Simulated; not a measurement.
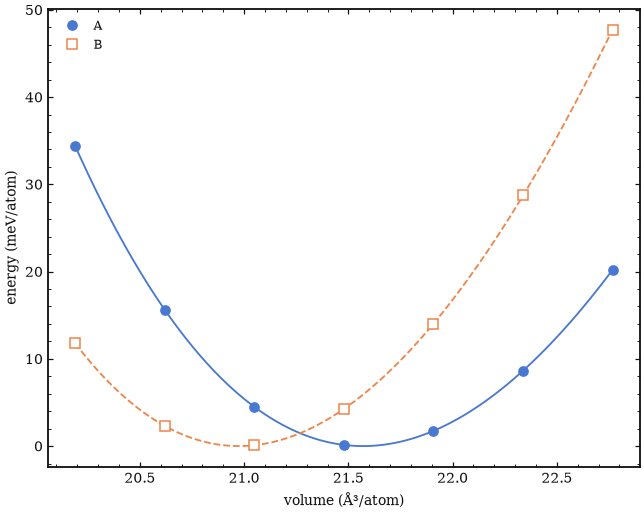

The figure compares two calculations of the energy against volume, each curve from its own zero. The first is for In₂Pt, space group Fm-3m (No. 225).

The cell holds 3 atoms.

How it was computed, with an electronic-structure code: plane-wave DFT, no spin polarisation; energies at scaled volumes of the given cell, shape and fractions fixed, counted from the fit's minimum, third-order Birch-Murnaghan fit. Level: PBEsol.

| setting | value |
| --- | --- |
| k mesh | 7×7×7 |
| occupations | Fermi–Dirac |
| smearing width | 0.05 eV |
| potentials | built-in PAW |
| wave cutoff | 420 eV |
| density cutoff | 1680 eV |

In the second, the level changes from PBEsol to LDA.

Question: Which of A and B is the second calculation, and what did the change do?

Answer: B. The equilibrium volume falls from 21.57 to 20.98 Å³/atom (−2.7 %) and the bulk modulus rises from 109 to 119 GPa (+9.2 %).

For both, limits of the calculation: spin-orbit coupling left out, heavy elements.

V0 and the bulk modulus come from third-order Birch–Murnaghan fits.

Wall times with 3 atoms in the input: PBEsol single point (7 runs), 1.2 to 1.6 s each; LDA single point (7 runs), 1.2 to 1.7 s each; PBEsol equation of state, 9.4 s; LDA equation of state, 9.7 s. They ran on 2 threads of Arm Neoverse V1. Each time covers all that its run computed. The hosts were shared with other jobs. The program was a development build.
